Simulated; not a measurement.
## Band-structure calculation of WSeS (part 1 of 2)

System: WSeS (P-3m1, 6 atoms in the cell).
Method: DFT, r2SCAN, plane waves, PAW, no spin polarisation.

The structure derives from a Materials Project entry. The geometry comes from this level: r2scan-rvv10. Figures and captions count atoms from 1; the log counts them from 0 in places.

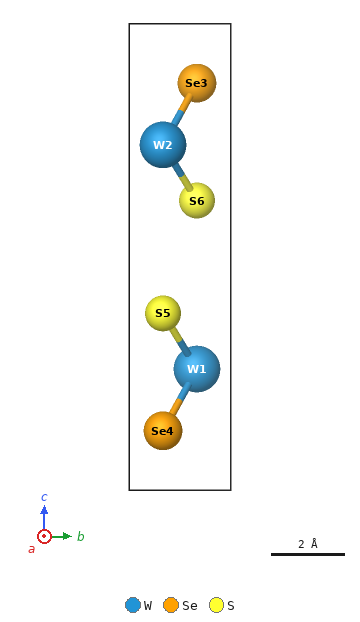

**Figure 1.** The input geometry (ball-and-stick view of the cell of the calculation, along the a axis; atoms are numbered from 1 in the order of the input). An atom can appear more than once, as a periodic image. Near neighbours in the periodic cell (some may lie outside the picture): W has 3 S at 2.41 Å and 3 Se at 2.52 Å; Se has 3 W at 2.52 Å; S has 3 W at 2.41 Å.

**Key numbers**

| quantity | value |
| --- | --- |
| outcome | converged |
| space group (tolerance 0.01 Å) | P-3m1 (164) |
| electrons treated | 72 |
| free energy | −33566.9513 eV |
| Fermi energy | 12.014 eV |
| gap on the k-point mesh | 1.02 eV |
| pressure | 1.30 GPa |
| largest force (length of the vector) | 0.050 eV/Å |
| hardware | 4 threads of Arm Neoverse V2, 24 GiB of memory available, shared host |
| wall time | 8.6 s (CPU time 33 s) |
| peak memory | 0.74 GiB |

Spin–orbit coupling is left out, which matters for W.

**Input file**
```yaml
crystal:
  lattice:
    - [3.2334311893, 0.0, 0.0]
    - [-1.6167155947, 2.8002335513, 0.0]
    - [0.0, 0.0, 12.8275799299]
  atoms:
    - { symbol: W, position: [0.3333333333, 0.6666666667, 0.2597789475] }
    - { symbol: W, position: [0.6666666667, 0.3333333333, 0.7402210525] }
    - { symbol: Se, position: [0.3333333333, 0.6666666667, 0.8726371158] }
    - { symbol: Se, position: [0.6666666667, 0.3333333333, 0.1273628842] }
    - { symbol: S, position: [0.6666666667, 0.3333333333, 0.3790457468] }
    - { symbol: S, position: [0.3333333333, 0.6666666667, 0.6209542532] }
kpoints:
  mp_grid: { grid: [12, 12, 2] }
  band_path:
    path:
      - [0.0, 0.0, 0.0]
      - [0.5, 0.0, 0.0]
      - [0.3333333333, 0.3333333333, 0.0]
      - [0.0, 0.0, 0.5]
      - [0.5, 0.0, 0.5]
      - [0.3333333333, 0.3333333333, 0.5]
      - [0.177083, 0.177083, 0.0]
    npoints: 1
hamiltonian:
  xc: r2scan
scf:
  occupations: { method: fixed }
  n_extra_bands: 5
output:
  forces: true
  stress: true
  eigenvalues: true
  write_density: true
  write_potential: true
  elf: true
  volumetric_format: npy
```

Launched with:
```bash
dft run input.yaml --threads 4 --pin off --max-ram 5529MiB --backend cpu --events-out ev --progress --plain --runs-dir out
```

**Log**
```
scf.n_extra_bands = 5 over 36 filled bands (N_el = 72.0): the run solves 41 bands
Engine: dft, aarch64-unknown-linux-gnu
Pseudopotentials: kind: paw
Pseudopotential: W, paw, valence charge 14, recommended cutoff 500 eV (meta_gga), W.paw
Pseudopotential: Se, paw, valence charge 16, recommended cutoff 500 eV (meta_gga), Se.paw
Pseudopotential: S, paw, valence charge 6, recommended cutoff 500 eV (meta_gga), S.paw
Functional definition: r2SCAN
  parameter k0 = 0.174
  parameter k1 = 0.065
  parameter a1 = 4.9479
  exchange = r2scan_x(k0 = k0, k1 = k1, a1 = a1)
  correlation = r2scan_c
Crystal: 6 atoms, lattice volume = 116.146 Å³
Basis set: ecut = 500 eV, 2945 PW (Γ), exchange–correlation on 96×96×384 points (64 copies of the dense FFT grid, shifted against one another)
Bands: 41, of which v1, the nominal top of the filled ones, is band 36 counted from 1 (35 counted from 0)
Symmetry: 12 space group operations
Space group: P-3m1 (ITA 164), of the structure as read, at distance tolerance 4.9e-5 Å
k-points: 38 of 288
Non-local potential: W, projectors of the file, l = 0: 3, l = 1: 2, l = 2: 2, l = 3: 1
Non-local potential: Se, projectors of the file, l = 0: 2, l = 1: 2, l = 2: 3, l = 3: 1
Non-local potential: S, projectors of the file, l = 0: 2, l = 1: 2, l = 2: 2
PAW form: soft (Blöchl's): semilocal exchange-correlation on the pseudo side does not see the compensation charge
PAW frozen core: W, regenerated for the run's functional (the file was generated under x = pbe(κ = 0.804, μ = 0.2195149727645171), c = pbe(β = 0.06672455060314922))
PAW frozen core: Se, regenerated for the run's functional (the file was generated under x = pbe(κ = 0.804, μ = 0.2195149727645171), c = pbe(β = 0.06672455060314922))
PAW frozen core: S, regenerated for the run's functional (the file was generated under x = pbe(κ = 0.804, μ = 0.2195149727645171), c = pbe(β = 0.06672455060314922))
PAW one-centre angular grid: W, 590 points (default); XC on 160 Gauss nodes
PAW one-centre angular grid: Se, 590 points (default); XC on 160 Gauss nodes
PAW one-centre angular grid: S, 302 points (default); XC on 160 Gauss nodes
Initial density: superposition of atomic densities (neutral atoms: chi_scale 0, normalization atom), corrected by the library's trained network
Initial wavefunctions: pseudopotential atomic-orbital guess
Functional: x = r2scan, c = r2scan; τ floored in thin density (d = 2e-4 eV/Å³)
SCF iter   1: F=—  HF=-33566.828809 eV  |F-HF|=—  |Δ(HF+E_count)|=         —  Δρ=7.45e-3  dr2=2.27e-1  dr2_τ=1.24e-1  ethr=1.77e-3  ⟨swp⟩=5.0  Hψ=5257  notcnv=0  defer=74
preconditioner: auto → Resta (q_TF=auto, 2.519 Å⁻¹)  ε∞=7.0  [insulator: Δε(μ)=0.942 eV  Ē_g=8.465 eV  n_scr=40 (ndim 8)  ℏωp=20.7 eV  f_vac=0.040  ε∞_Penn≈7.0]
SCF iter   2: F=—  HF=-33566.941916 eV  |F-HF|=—  |Δ(HF+E_count)|=   1.13e-1  Δρ=4.22e-3  dr2=1.06e-2  dr2_τ=1.79e-3  ethr=3.15e-4  ⟨swp⟩=2.7  Hψ=2549  notcnv=0  defer=102
SCF iter   3: F=—  HF=-33566.947959 eV  |F-HF|=—  |Δ(HF+E_count)|=   6.04e-3  Δρ=2.48e-3  dr2=3.50e-3  dr2_τ=2.88e-4  ethr=1.47e-5  ⟨swp⟩=2.6  Hψ=2421  notcnv=0  defer=113
SCF iter   4: F=—  HF=-33566.951348 eV  |F-HF|=—  |Δ(HF+E_count)|=   3.39e-3  Δρ=4.83e-4  dr2=4.10e-4  dr2_τ=3.05e-5  ethr=4.86e-6  ⟨swp⟩=2.8  Hψ=2800  notcnv=0  defer=114
SCF iter   5: F=—  HF=-33566.951317 eV  |F-HF|=—  |Δ(HF+E_count)|=   3.14e-5  Δρ=1.44e-4  dr2=2.63e-5  dr2_τ=9.32e-7  ethr=5.69e-7  ⟨swp⟩=2.0  Hψ=2816  notcnv=0  defer=110
SCF iter   6: F=—  HF=-33566.951331 eV  |F-HF|=—  |Δ(HF+E_count)|=   1.43e-5  Δρ=3.31e-5  dr2=2.81e-6  dr2_τ=1.86e-7  ethr=3.65e-8  ⟨swp⟩=2.0  Hψ=2824  notcnv=0  defer=46
SCF iter   7: F=—  HF=-33566.951331 eV  |F-HF|=—  |Δ(HF+E_count)|=   2.48e-7  Δρ=2.84e-5  dr2=2.28e-6  dr2_τ=2.06e-7  ethr=3.90e-9  ⟨swp⟩=2.0  Hψ=2817  notcnv=0  defer=47
SCF iter   8: F=-33566.951331 eV  HF=-33566.951331 eV  |F-HF|=2.08e-8  |Δ(HF+E_count)|=   2.90e-7  Δρ=6.71e-6  dr2=6.01e-8  dr2_τ=4.45e-9  ethr=1.39e-10  ⟨swp⟩=15.2  Hψ=13222  notcnv=0
SCF 1 converged in 8 iterations: F = -33566.951331 eV  dr2 = 6.01e-8
  greatest PAW one-centre occupation: 1.000 electrons in one spin orbital (limit 2), on the Se atom at site 3 (counted from 0), in its partial waves of l = 2
NSCF: frozen V_eff on 7 k-points
SCF converged after 8 iterations
Free energy (F): -33566.951331 eV
Harris-Foulkes:  -33566.951331 eV  (|F-HF|=2.08e-8)
Internal energy: -33566.951331 eV  (E = F + TS)
E sigma→0 (E₀):  -33566.951331 eV
Fermi energy:    12.014460 eV
--- Per-component energies (eV) ---
  E_band       = -1125.178614
  E_kinetic    = 1357.644188
  E_local      = -9575.806923  (includes V_loc(G=0)·N_el)
  E_nonlocal   = -1130.724459
  E_hartree    = 4482.190536
  E_xc         = -880.230220
  E_vxc        = -923.061970  (∫ρ·V_xc dr)
  E_paw        = -22255.732332  (= ΣΔE_a)
  E_vpaw       = 136.359030  (= ΣTr[D̂ρ^β])
  E_aug_tail   = -0.000512  (compensation charges beyond the density's cutoff)
  E_vtau       = 46.018612  (kinetic-family band-sum trace: ∫τ·v_τ [+ j·A + Jᵃ·Aᵃ] dr)
  E_ewald      = -5559.366638
  E_core_change = -4.924972  (= ΣΔE_core)
  E_smearing   = -0.000000  (= −TS)
  E_closure    = -0.000000  (closes the sum)
  Σ components = -33566.951331   (vs F -33566.951331, Δ=0.00e0)
--- Forces (eV/Å), atoms counted from 1 ---
  atom   1  W     -0.00000000     0.00000000     0.01450475
  atom   2  W      0.00000000    -0.00000000    -0.01450475
  atom   3  Se    -0.00000000     0.00000000    -0.03571089
  atom   4  Se     0.00000000    -0.00000000     0.03571089
  atom   5  S      0.00000000     0.00000000    -0.05012589
  atom   6  S     -0.00000000    -0.00000000     0.05012589
  max |Σ_I F_I| component: 8.10e-18 eV/Å
--- Stress (GPa, compression-positive) ---
        1.357428      -0.000000       0.000000
       -0.000000       1.357428       0.000000
        0.000000       0.000000       1.196022
  P = ⅓ Tr σ = 1.3036 GPa (13.036 kbar)
--- Band table (eV; the first three rows and the last of 38) ---
  k-point 0: bands = ["-64.4632", "-64.4632", "-36.9827", "-36.9827", "-36.9827", "-36.9827", "-36.9505", "-36.9505", "-36.9503", "-36.9503", "-36.9369", "-36.9366", "-28.1059", "-28.1059", "-27.9589", "-27.9589", "-27.9589", "-27.9589", "-4.2220", "-4.0215", "-2.7098", "-2.3559", "4.3588", "5.3397", "8.0789", "8.4985", "8.4985", "8.5157", "8.5157", "9.9796", "9.9796", "10.0212", "10.0212", "10.2717", "10.8989", "12.0145", "14.4965", "14.4965", "14.5350", "14.5350", "14.6747"]
  k-point 1: bands = ["-64.4632", "-64.4632", "-36.9827", "-36.9827", "-36.9827", "-36.9827", "-36.9505", "-36.9505", "-36.9503", "-36.9503", "-36.9369", "-36.9366", "-28.1059", "-28.1059", "-27.9589", "-27.9589", "-27.9589", "-27.9589", "-4.1642", "-4.0969", "-2.5575", "-2.4952", "4.7630", "4.7992", "8.4999", "8.4999", "8.5141", "8.5141", "8.7652", "9.3081", "9.9975", "9.9975", "10.0031", "10.0031", "11.4235", "11.9051", "14.4907", "14.4907", "14.5341", "14.5341", "14.7244"]
  k-point 2: bands = ["-64.4622", "-64.4622", "-36.9827", "-36.9827", "-36.9823", "-36.9822", "-36.9507", "-36.9505", "-36.9505", "-36.9503", "-36.9367", "-36.9364", "-28.1019", "-28.1018", "-27.9795", "-27.9795", "-27.9636", "-27.9636", "-4.1068", "-3.9068", "-2.6550", "-2.3109", "4.4987", "5.4779", "7.8789", "8.1900", "8.3254", "8.5791", "8.6030", "9.4569", "9.8201", "9.8651", "9.9221", "10.5115", "10.9150", "11.8102", "14.3591", "14.3954", "14.4479", "14.4830", "14.5353"]
  k-point 37: bands = ["-64.4464", "-64.4464", "-36.9798", "-36.9798", "-36.9788", "-36.9787", "-36.9527", "-36.9524", "-36.9520", "-36.9520", "-36.9335", "-36.9335", "-28.1849", "-28.1849", "-28.1529", "-28.1529", "-28.0375", "-28.0375", "-1.6099", "-1.6099", "-1.4796", "-1.4796", "5.5676", "5.5712", "5.8174", "5.8174", "6.7612", "6.7709", "7.2080", "7.2080", "8.0837", "8.0837", "8.8830", "8.8830", "11.3301", "11.3994", "13.2364", "13.2364", "14.6167", "14.6738", "15.4048"]
```

**File bands.tsv**
```
# k_distance	band_0	band_1	band_2	band_3	band_4	band_5	band_6	band_7	band_8	band_9	band_10	band_11	band_12	band_13	band_14	band_15	band_16	band_17	band_18	band_19	band_20	band_21	band_22	band_23	band_24	band_25	band_26	band_27	band_28	band_29	band_30	band_31	band_32	band_33	band_34	band_35	band_36	band_37	band_38	band_39	band_40
# fermi_ev = 12.014460
# lock_threshold_ev = 1e-6
# [0, 0, 0] at k_distance = 0.000000
# [0.5, 0, 0] at k_distance = 1.121904
# [0.3333333333, 0.3333333333, 0] at k_distance = 1.769635
# [0, 0, 0.5] at k_distance = 3.088045
# [0.5, 0, 0.5] at k_distance = 4.209949
# [0.3333333333, 0.3333333333, 0.5] at k_distance = 4.857680
# [0.177083, 0.177083, 0] at k_distance = 5.512457
# levels_relative_to = fermi_ev
# free_energy_ev = -33566.951331
# largest_residual_norms_ev = 6.475e-4 7.569e-4 5.239e-4 5.389e-4 5.441e-4 5.769e-4 5.773e-4 5.829e-4 5.036e-4 5.567e-4 5.191e-4 6.022e-4 3.951e-4 3.366e-4 3.383e-4 3.435e-4 4.310e-4 3.941e-4 8.439e-4 9.120e-4 7.175e-4 1.009e-3 1.286e-3 1.704e-3 1.291e-3 1.418e-3 7.248e-4 8.531e-4 5.642e-4 5.637e-4 1.539e-3 1.789e-3 1.228e-3 1.552e-3 1.384e-3 1.509e-3 1.911e-3 2.027e-3 1.992e-3 2.408e-3 1.760e-3
0.000000	-76.477650	-76.477649	-48.997151	-48.997151	-48.997116	-48.997116	-48.964943	-48.964943	-48.964738	-48.964738	-48.951327	-48.951051	-40.120394	-40.120369	-39.973325	-39.973325	-39.973322	-39.973322	-16.236428	-16.035977	-14.724306	-14.370358	-7.655629	-6.674787	-3.935521	-3.515993	-3.515993	-3.498752	-3.498752	-2.034903	-2.034903	-1.993259	-1.993259	-1.742751	-1.115515	0.000000	2.482029	2.482029	2.520577	2.520577	2.660269
1.121904	-76.462688	-76.462684	-48.997381	-48.997336	-48.990966	-48.990957	-48.967461	-48.967307	-48.965788	-48.965508	-48.948199	-48.948092	-40.274577	-40.274559	-40.059559	-40.059545	-40.044087	-40.044080	-13.995848	-13.905910	-13.707100	-13.622959	-7.455008	-7.215125	-6.122315	-5.948976	-5.422233	-4.802541	-4.086360	-4.007949	-2.990182	-2.847973	-1.867359	-1.692256	-1.685761	-1.523904	2.187304	2.225476	2.433751	2.646342	3.237529
1.769635	-76.460810	-76.460810	-48.994240	-48.994240	-48.993213	-48.993176	-48.967204	-48.966878	-48.966413	-48.966413	-48.947917	-48.947917	-40.199324	-40.199324	-40.167387	-40.167377	-40.051966	-40.051966	-13.624382	-13.624382	-13.493973	-13.493973	-6.513721	-6.363273	-6.211556	-6.211556	-5.365500	-5.144014	-4.629544	-4.629544	-4.211044	-4.211044	-3.002320	-3.002320	-0.736292	-0.546150	1.223150	1.223150	2.159145	3.240387	3.312363
3.088045	-76.477650	-76.477649	-48.997151	-48.997151	-48.997116	-48.997116	-48.964943	-48.964943	-48.964738	-48.964738	-48.951327	-48.951051	-40.120389	-40.120379	-39.973319	-39.973319	-39.973314	-39.973314	-16.178623	-16.111351	-14.571934	-14.509642	-7.251466	-7.215218	-3.514519	-3.514519	-3.500327	-3.500327	-3.249277	-2.706375	-2.016938	-2.016938	-2.011339	-2.011339	-0.590980	-0.109359	2.476215	2.476215	2.519619	2.519619	2.709967
4.209949	-76.462688	-76.462687	-48.997381	-48.997336	-48.990966	-48.990957	-48.967461	-48.967307	-48.965789	-48.965508	-48.948199	-48.948092	-40.274575	-40.274575	-40.059560	-40.059560	-40.044083	-40.044083	-13.972162	-13.941377	-13.672890	-13.645374	-7.351184	-7.330208	-6.146601	-5.995733	-5.180234	-4.953354	-4.064177	-4.032209	-2.941340	-2.933278	-1.795819	-1.757224	-1.650201	-1.546233	2.203914	2.205094	2.544329	2.582986	3.375663
```
